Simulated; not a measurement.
# InCuS2: how the settings move a single-point run

How sensitive is a single-point run of InCuS2 to its settings? A reference run comes first, then one run with altered input.

Method: reference: DFT, PBE, all-electron LAPW, scalar-relativistic.

## 1. Starting point

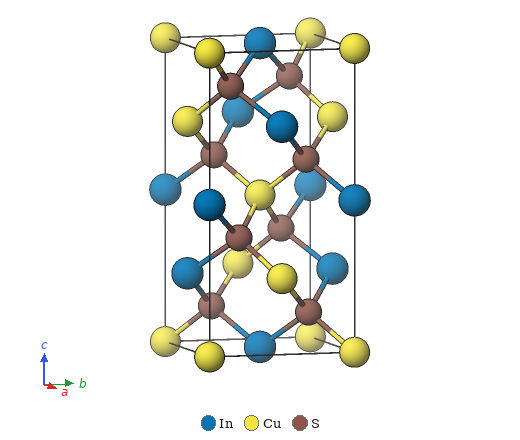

The starting structure, seen slightly off an axis (indium blue, copper yellow, sulfur brown). Atoms on the faces are drawn again on the opposite ones. The cell drawn here is the conventional one, which holds 2 of the cells typed in the input.

As a file:

```
CELL_PARAMETERS angstrom
-2.76020 2.76020 5.56308
2.76020 -2.76020 5.56308
2.76020 2.76020 -5.56308
ATOMIC_POSITIONS crystal
In 0.50000 0.50000 0.00000
In 0.25000 0.75000 0.50000
Cu 0.75000 0.25000 0.50000
Cu 0.00000 0.00000 0.00000
S 0.87500 0.90380 0.52880
S 0.09620 0.62500 0.97120
S 0.37500 0.34620 0.47120
S 0.65380 0.12500 0.02880
```

## 2. Baseline

input.yaml

```yaml
crystal:
  lattice:
    - [-2.7602024548, 2.7602024548, 5.5630848769]
    - [2.7602024548, -2.7602024548, 5.5630848769]
    - [2.7602024548, 2.7602024548, -5.5630848769]
  atoms:
    - { symbol: In, position: [0.5, 0.5, 0.0] }
    - { symbol: In, position: [0.25, 0.75, 0.5] }
    - { symbol: Cu, position: [0.75, 0.25, 0.5] }
    - { symbol: Cu, position: [0.0, 0.0, 0.0] }
    - { symbol: S, position: [0.875, 0.90380269, 0.52880269] }
    - { symbol: S, position: [0.09619731, 0.625, 0.97119731] }
    - { symbol: S, position: [0.375, 0.34619731, 0.47119731] }
    - { symbol: S, position: [0.65380269, 0.125, 0.02880269] }
kpoints:
  mp_grid: { grid: [9, 9, 9] }
  band_path:
    path:
      - [0.0, 0.0, 0.0]
      - [0.0, 0.0, 0.5]
      - [0.25, 0.25, 0.25]
      - [0.0, 0.5, 0.0]
      - [0.0, 0.0, 0.0]
      - [0.5, 0.5, -0.5]
      - [0.3115446792, 0.6884553208, -0.3115446792]
      - [-0.3115446792, 0.3115446792, 0.3115446792]
      - [0.0, 0.0, 0.0]
    npoints: 14
scf:
  occupations: { method: fermi_dirac, width: 0.03 }
hamiltonian:
  xc: pbe
  pseudopotentials: { kind: all_electron, lapw: { basis_error: 0.001 } }
output:
  forces: true
  stress: true
  eigenvalues: true
  fatbands: true
  populations: true
  dos: { projected: true, de: 0.2, e_range: [-14, 8] }
```

Started as:

```bash
dft run input.yaml --threads 4 --pin off --max-ram 10240MiB --backend cpu --events-out ev --progress --plain --runs-dir out
```

From the output:

```text
[...]
Basis set: ecut = 291.0012130778262 eV, 1943 PW (Γ), FFT grids on a1+a3, a2+a3, a3, exchange–correlation at level 2
[...]
k-points: 75 of 729 (time reversal used)
[...]
SCF iter   1: F=—  HF=-453617.676899 eV  |F-HF|=—  |Δ(HF+E_count)|=         —  Δρ=4.23e-2  dr2=4.91e0  ethr=3.60e-3  ⟨swp⟩=2.0  Hψ=41940  notcnv=0
preconditioner: auto → Kerker (q_TF=auto, 2.630 Å⁻¹)  [metal: Δε(μ)=0.043 eV  Ē_g=11.761 eV  σ=0.030 eV  W_gap=0.32  n_scr=60 (ndim 8)  ℏωp=24.2 eV  f_vac=0.076  D(μ)=0.50/eV (n_scr^D=0)]
SCF iter   2: F=—  HF=-453620.856819 eV  |F-HF|=—  |Δ(HF+E_count)|=    3.18e0  Δρ=2.82e-2  dr2=3.58e0  ethr=3.60e-3  ⟨swp⟩=3.0  Hψ=19447  notcnv=0
[...]
SCF iter  10: F=—  HF=-453615.129546 eV  |F-HF|=—  |Δ(HF+E_count)|=   5.28e-6  Δρ=1.25e-5  dr2=4.95e-7  ethr=9.25e-9  ⟨swp⟩=3.0  Hψ=18108  notcnv=0
SCF iter  11: F=-453615.129545 eV  HF=-453615.129545 eV  |F-HF|=4.07e-10  |Δ(HF+E_count)|=   2.30e-7  Δρ=2.78e-6  dr2=1.95e-8  ethr=3.64e-10  ⟨swp⟩=3.0  Hψ=17366  notcnv=0
[...]
SCF converged after 11 iterations
Free energy (F): -453615.129545 eV
[...]
E sigma→0 (E₀):  -453615.129387 eV
[...]
Fermi energy:    9.560805 eV
[...]
  P = ⅓ Tr σ = 2.2148 GPa (22.148 kbar)
[...]
```

Wall time 2 min (4 threads of Intel Xeon 6975P-C (Granite Rapids), shared host); peak memory 1.9 GiB.

## 3. Variant: n_extra_bands 8, xc_grid 4

input.yaml: that of step 2 with these lines changed.

```diff
@@ -30,2 +30,3 @@
   occupations: { method: fermi_dirac, width: 0.03 }
+  n_extra_bands: 8
 hamiltonian:
@@ -37,4 +38,4 @@
   eigenvalues: true
-  fatbands: true
   populations: true
-  dos: { projected: true, de: 0.2, e_range: [-14, 8] }
+basis:
+  xc_grid: 4
```

Started as:

```bash
dft run input.yaml --threads 4 --pin off --max-ram 10240MiB --backend cpu --events-out ev --progress --plain --runs-dir out
```

Standard output:

```text
In: projections on atomic orbitals take those of the free atom 1s2 2s2 2p6 3s2 3p6 3d10 4s2 4p6 4d10 5s2 5p1, of charge +0.00 (hamiltonian.pseudopotentials.projection_atoms)
Cu: projections on atomic orbitals take those of the free atom 1s2 2s2 2p6 3s2 3p6 3d10 4s1, of charge +0.00 (hamiltonian.pseudopotentials.projection_atoms)
S: projections on atomic orbitals take those of the free atom 1s2 2s2 2p6 3s2 3p4, of charge +0.00 (hamiltonian.pseudopotentials.projection_atoms)
LAPW: plane waves up to 8.739 Å⁻¹, error target 1.0e-3 eV per atom; small_component_spin mean_spin; S in spheres of 1.024 Å, 14 of its electrons in bands, Dirac shells []; Cu in spheres of 1.285 Å, 19 of its electrons in bands, Dirac shells []; In in spheres of 1.332 Å, 21 of its electrons in bands, Dirac shells []
scf.n_extra_bands = 8 over 68 filled bands (N_el = 136.0): the run solves 76 bands
Engine: dft
Pseudopotentials: kind: all_electron
Pseudopotential: In, LAPW, valence charge 21, Koelling and Harmon's equation, gaussian nucleus
Pseudopotential: Cu, LAPW, valence charge 19, Koelling and Harmon's equation, gaussian nucleus
Pseudopotential: S, LAPW, valence charge 14, Koelling and Harmon's equation, gaussian nucleus
Functional definition: PBE
  parameter kappa = 0.804
  parameter beta = 0.06672455060314922
  exchange = pbe_x(kappa = kappa, mu = beta*pi^2/3)
  correlation = pbe_c(beta = beta)
Crystal: 8 atoms, lattice volume = 169.534 Å³
Basis set: ecut = 291.0012130778262 eV, 1943 PW (Γ), FFT grids on a1+a3, a2+a3, a3, exchange–correlation at level 4
Bands: 76, of which v1, the nominal top of the filled ones, is band 68 counted from 1 (67 counted from 0)
Symmetry: 8 space group operations
Space group: I-42d (ITA 122), of the structure as read, at distance tolerance 5.5e-5 Å
k-points: 75 of 729 (time reversal used)
Non-local potential: In, projectors of the file, none
Non-local potential: Cu, projectors of the file, none
Non-local potential: S, projectors of the file, none
Initial density: superposition of atomic densities (chi_scale 0.1, normalization cell, long waves kept (reshape's long-wave potential 0.02 eV rms))
Initial wavefunctions: plane waves of lowest kinetic energy (no species holds an atomic orbital)
Functional: x = pbe(κ = 0.804, μ = 0.2195149727645171), c = pbe(β = 0.06672455060314922)
iter 1 solved again at ethr=3.60e-3 eV; its pass at ethr=1.00e-1 eV (dr2=4.90e0 eV) is discarded
SCF iter   1: F=—  HF=-453617.676846 eV  |F-HF|=—  |Δ(HF+E_count)|=         —  Δρ=4.23e-2  dr2=4.91e0  ethr=3.60e-3  ⟨swp⟩=2.0  Hψ=38761  notcnv=0
preconditioner: auto → Kerker (q_TF=auto, 2.630 Å⁻¹)  [metal: Δε(μ)=0.043 eV  Ē_g=10.555 eV  σ=0.030 eV  W_gap=0.32  n_scr=60 (ndim 8)  ℏωp=24.2 eV  f_vac=0.076  D(μ)=0.50/eV (n_scr^D=0)]
SCF iter   2: F=—  HF=-453620.855611 eV  |F-HF|=—  |Δ(HF+E_count)|=    3.18e0  Δρ=2.82e-2  dr2=3.58e0  ethr=3.60e-3  ⟨swp⟩=3.0  Hψ=18527  notcnv=0
preconditioner: auto → Resta (q_TF=auto, 2.630 Å⁻¹)  ε∞=5.1  [insulator: Δε(μ)=1.453 eV  Ē_g=11.881 eV  σ=0.030 eV  W_gap=1.00  n_scr=60 (ndim 8)  ℏωp=24.2 eV  f_vac=0.083  D(μ)=0.00/eV (n_scr^D=0)  ε∞_Penn≈5.1]
SCF iter   3: F=—  HF=-453615.868362 eV  |F-HF|=—  |Δ(HF+E_count)|=    4.99e0  Δρ=2.03e-2  dr2=1.69e0  ethr=2.63e-3  ⟨swp⟩=3.0  Hψ=16810  notcnv=0
SCF iter   4: F=—  HF=-453615.308837 eV  |F-HF|=—  |Δ(HF+E_count)|=   5.60e-1  Δρ=1.01e-2  dr2=3.05e-1  ethr=1.24e-3  ⟨swp⟩=3.0  Hψ=18084  notcnv=0
SCF iter   5: F=—  HF=-453615.142774 eV  |F-HF|=—  |Δ(HF+E_count)|=   1.66e-1  Δρ=3.88e-3  dr2=3.88e-2  ethr=2.24e-4  ⟨swp⟩=2.0  Hψ=16801  notcnv=0
iter 6 solved again at ethr=1.26e-6 eV; its pass at ethr=2.85e-5 eV (dr2=1.72e-3 eV) is discarded
SCF iter   6: F=—  HF=-453615.128726 eV  |F-HF|=—  |Δ(HF+E_count)|=         —  Δρ=8.55e-4  dr2=1.72e-3  ethr=1.26e-6  ⟨swp⟩=2.0  Hψ=29534  notcnv=0
the basis was enlarged: its passes take 1.1 MiB over the memory plan, 4 of 4 planned eigensolver slots
SCF iter   7: F=—  HF=-453615.129372 eV  |F-HF|=—  |Δ(HF+E_count)|=   6.46e-4  Δρ=6.10e-4  dr2=1.36e-3  ethr=1.26e-6  ⟨swp⟩=3.0  Hψ=16652  notcnv=0
SCF iter   8: F=—  HF=-453615.129456 eV  |F-HF|=—  |Δ(HF+E_count)|=   8.35e-5  Δρ=1.37e-4  dr2=4.86e-5  ethr=9.99e-7  ⟨swp⟩=3.0  Hψ=17523  notcnv=0
SCF iter   9: F=—  HF=-453615.129556 eV  |F-HF|=—  |Δ(HF+E_count)|=   1.00e-4  Δρ=6.67e-5  dr2=1.90e-5  ethr=3.58e-8  ⟨swp⟩=3.0  Hψ=18132  notcnv=0
SCF iter  10: F=—  HF=-453615.129546 eV  |F-HF|=—  |Δ(HF+E_count)|=   1.01e-5  Δρ=1.67e-5  dr2=9.17e-7  ethr=1.39e-8  ⟨swp⟩=3.0  Hψ=17466  notcnv=0
SCF iter  11: F=-453615.129545 eV  HF=-453615.129545 eV  |F-HF|=2.15e-8  |Δ(HF+E_count)|=   4.45e-7  Δρ=3.71e-6  dr2=3.46e-8  ethr=6.75e-10  ⟨swp⟩=3.0  Hψ=16881  notcnv=0
SCF 1 converged in 11 iterations: F = -453615.129545 eV  dr2 = 3.46e-8
NSCF: frozen V_eff on 113 k-points
SCF converged after 11 iterations
Free energy (F): -453615.129545 eV
Harris-Foulkes:  -453615.129545 eV  (|F-HF|=2.15e-8)
Internal energy: -453615.129228 eV  (E = F + TS)
E sigma→0 (E₀):  -453615.129387 eV
Entropy (-TS):   -0.000317 eV (-0.040 meV/atom)
Fermi energy:    9.560775 eV
--- Per-component energies (eV) ---
  E_band       = -7140.771556
  E_kinetic    = 471238.554880
  E_xc         = -15182.514007
  E_electrostatic = -909671.170101  (all electrons and nuclei)
  E_smearing   = -0.000317  (= −TS)
  E_closure    = 0.000000  (closes the sum)
  E_atoms      = -453582.247001  (free atoms, spherical and without spin; not in F)
  Σ components = -453615.129545   (vs F -453615.129545, Δ=0.00e0)
  Basis errors (estimates in eV, not in F): energy 4.6e-4 per atom: plane waves 4.2e-4 (2.4e-4 summed), levels above the bands 1.1e-76, relativity 2.8e-8, radial functions 4.3e-5, core shells 5.7e-7; eigenvalues (radial functions only) 1.6e-6; not estimated: angular momenta, meshes, grids; target (lapw.basis_error) 1.0e-3; muffin-tin radii S 1.024 Å, Cu 1.285 Å, In 1.332 Å
--- Forces (eV/Å), atoms counted from 1 ---
  atom   1  In     0.00000000     0.00000000    -0.00000000
  atom   2  In     0.00000000    -0.00000000    -0.00000000
  atom   3  Cu    -0.00000000     0.00000000     0.00000000
  atom   4  Cu    -0.00000000    -0.00000000    -0.00000000
  atom   5  S      0.12173546     0.00000000     0.00000000
  atom   6  S      0.00000000    -0.12173546     0.00000000
  atom   7  S     -0.12173546     0.00000000    -0.00000000
  atom   8  S      0.00000000     0.12173546     0.00000000
  max |Σ_I F_I| component: 2.78e-17 eV/Å
--- Stress (GPa, compression-positive) ---
        2.231489       0.000000       0.000000
        0.000000       2.231489      -0.000000
        0.000000      -0.000000       2.181615
  P = ⅓ Tr σ = 2.2149 GPa (22.149 kbar)
--- Band table (eV; the first three rows and the last of 75) ---
  k-point 0: bands = ["-196.4961", "-196.4961", "-196.4961", "-196.4961", "-141.3067", "-141.3067", "-141.3067", "-141.3067", "-141.2826", "-141.2826", "-141.2826", "-141.2826", "-141.2311", "-141.2311", "-141.2310", "-141.2310", "-106.2720", "-106.2720", "-102.1211", "-102.1211", "-64.7663", "-64.7661", "-64.7661", "-64.7660", "-64.7660", "-64.7660", "-59.5373", "-59.5372", "-59.5118", "-59.5118", "-59.5117", "-59.5117", "-5.8064", "-5.7948", "-5.7948", "-5.4870", "-5.4626", "-5.4626", "-5.3882", "-5.3846", "-5.3575", "-5.3481", "-4.7565", "-3.0507", "-3.0213", "-3.0213", "2.6820", "3.4482", "4.2524", "4.8559", "4.9453", "5.3938", "5.3938", "5.7030", "5.7030", "6.0453", "6.0453", "6.1224", "7.4921", "7.4965", "7.6182", "7.9061", "7.9061", "7.9296", "8.0595", "9.4734", "9.4734", "9.4938", "9.5432", "11.5442", "11.8008", "13.4160", "13.4160", "14.3158", "14.5836", "14.6722"]
  k-point 1: bands = ["-196.4961", "-196.4961", "-196.4961", "-196.4961", "-141.3067", "-141.3067", "-141.3067", "-141.3067", "-141.2826", "-141.2826", "-141.2826", "-141.2826", "-141.2311", "-141.2311", "-141.2310", "-141.2310", "-106.2720", "-106.2720", "-102.1211", "-102.1211", "-64.7663", "-64.7661", "-64.7661", "-64.7660", "-64.7660", "-64.7660", "-59.5373", "-59.5372", "-59.5118", "-59.5118", "-59.5117", "-59.5117", "-5.8093", "-5.8036", "-5.7890", "-5.4926", "-5.4767", "-5.4646", "-5.3865", "-5.3821", "-5.3572", "-5.3485", "-4.6644", "-3.0825", "-3.0695", "-3.0362", "2.7399", "3.4118", "4.2009", "4.8536", "4.8734", "5.3860", "5.5444", "5.6118", "5.7481", "5.9071", "6.0698", "6.1857", "7.5157", "7.6015", "7.6549", "7.7744", "7.8670", "8.0844", "8.1053", "8.8496", "9.3656", "9.4475", "10.2440", "11.7260", "12.0436", "13.3883", "13.4568", "14.0688", "14.4850", "14.5491"]
  k-point 2: bands = ["-196.4961", "-196.4961", "-196.4961", "-196.4961", "-141.3067", "-141.3067", "-141.3067", "-141.3067", "-141.2826", "-141.2826", "-141.2826", "-141.2826", "-141.2311", "-141.2310", "-141.2310", "-141.2310", "-106.2720", "-106.2720", "-102.1211", "-102.1211", "-64.7663", "-64.7661", "-64.7661", "-64.7660", "-64.7660", "-64.7660", "-59.5373", "-59.5372", "-59.5118", "-59.5118", "-59.5118", "-59.5118", "-5.8223", "-5.8167", "-5.7717", "-5.5315", "-5.4823", "-5.4692", "-5.3819", "-5.3756", "-5.3567", "-5.3504", "-4.4204", "-3.2156", "-3.1828", "-3.0355", "2.8246", "3.2380", "4.0631", "4.8795", "4.8937", "5.1698", "5.5819", "5.6987", "5.7801", "5.9028", "6.1604", "6.2985", "7.5742", "7.6747", "7.7470", "7.7544", "7.9137", "8.2247", "8.2375", "8.4727", "9.0582", "9.3694", "10.8671", "11.7921", "12.5535", "13.3093", "13.5813", "13.6351", "14.3527", "14.8218"]
  k-point 74: bands = ["-196.4961", "-196.4961", "-196.4961", "-196.4961", "-141.3067", "-141.3067", "-141.3067", "-141.3067", "-141.2826", "-141.2826", "-141.2826", "-141.2826", "-141.2311", "-141.2311", "-141.2310", "-141.2310", "-106.2720", "-106.2720", "-102.1211", "-102.1211", "-64.7662", "-64.7662", "-64.7661", "-64.7661", "-64.7660", "-64.7660", "-59.5372", "-59.5372", "-59.5118", "-59.5118", "-59.5117", "-59.5117", "-5.8174", "-5.8102", "-5.7007", "-5.6891", "-5.4377", "-5.4322", "-5.3970", "-5.3959", "-5.3435", "-5.3430", "-3.9241", "-3.9180", "-3.1197", "-3.0577", "2.9915", "3.0203", "4.7731", "4.8041", "5.5013", "5.5616", "5.6622", "5.7887", "5.8117", "5.9036", "6.0193", "6.0776", "7.5177", "7.5804", "7.6470", "7.6574", "8.1814", "8.2945", "8.3551", "8.5467", "8.6545", "8.7304", "11.4347", "11.4683", "11.6096", "11.7254", "12.5686", "12.5732", "13.7718", "13.8267"]
--- Löwdin populations: 8 sites ---
  site symbol       q [e]
     0     In     48.5471
     1     In     48.5471
     2     Cu     28.3641
     3     Cu     28.3641
     4      S     16.4255
     5      S     16.4255
     6      S     16.4255
     7      S     16.4255
  spilling = 0.002162 (of n_electrons = 220.000000)
```

It took 96 s on 4 threads of Intel Xeon 6975P-C (Granite Rapids), shared host; peak memory 1.8 GiB.

The changed input (band count and numerical grids) leaves the energy the same to the digits printed.

## 4. All runs together

| run | ending | energy change | pressure (GPa) | gap (eV) | force (eV/Å) | cycles | time |
| --- | --- | --- | --- | --- | --- | --- | --- |
| reference | converged | 0 | 2.2 | 0.05 | 0.12 | 11 | 2 min |
| 1: n_extra_bands 8, xc_grid 4 | converged | 0.0 meV/atom | 2.2 | 0.05 | 0.12 | 11 | 96 s |

Times don't compare one to one where runs were asked for different outputs or read a saved state (see the inputs); cycles may leave out searches for a lower state.

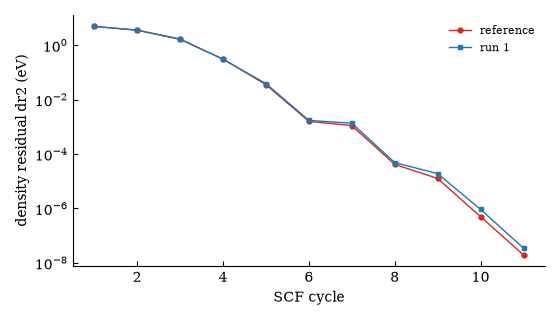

Residual by cycle in the longest SCF loop of each run; runs are numbered as in the table.

What this shows: The changed input (band count and numerical grids) leaves the energy the same to the digits printed.
